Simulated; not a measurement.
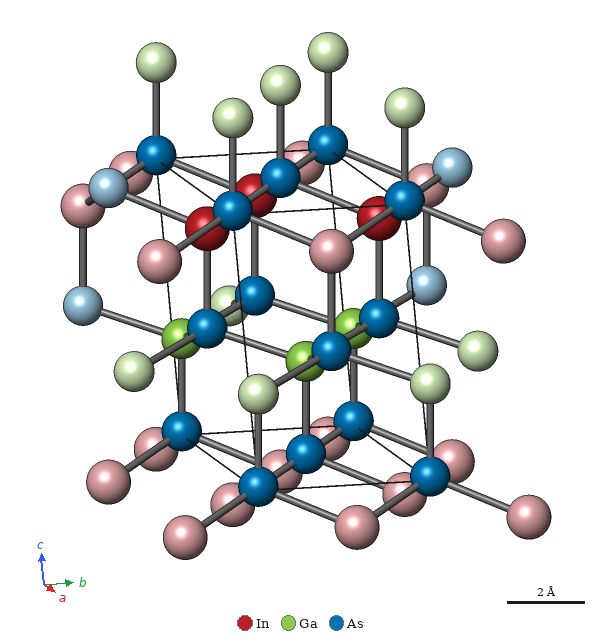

An orthographic ball-and-stick view of the structure, slightly off an axis. The conventional unit cell is drawn as a box. Every bond is drawn to its end, so some atoms lie outside the box, in fainter colours.

The cell is given by a = 7.310 Å, b = 4.695 Å, c = 7.330 Å, α = 90.00°, β = 109.42°, γ = 90.00°.

The bonds drawn are As–Ga up to 3.13 Å, As–In up to 3.34 Å (cut-off distances).

Question: What is the formula unit?

Answer: InGaAs2. The cell holds 2 In, 2 Ga, 4 As, counting shared atoms by their share.

Question: Which of the Bravais lattices applies?

Answer: Base-centred monoclinic.

Question: Determine the space group.

Answer: Cm (No. 8), with In on 2a, Ga on 2a, As on 2a and As on 2a.

Question: Is the bonded network molecular, chain-like, layered or three-dimensional?

Answer: The bonds build a three-dimensional framework.

The structure was taken from a structure listed in the Materials Project. The cell was then strained or its atoms displaced on purpose. The program was used for an electronic-structure calculation on it.

The PBE single point behind this (4 atoms in its input) took 3.2 min (wall time) on one thread of AMD EPYC 7R43 (Zen 3), with a peak memory of 1.5 GiB. The command was `dft run input.yaml --threads 1 --pin off --max-ram 2560MiB --backend cpu --events-out ev --progress --plain --runs-dir out`. The host was shared, so the time is rough. The program was a development build.
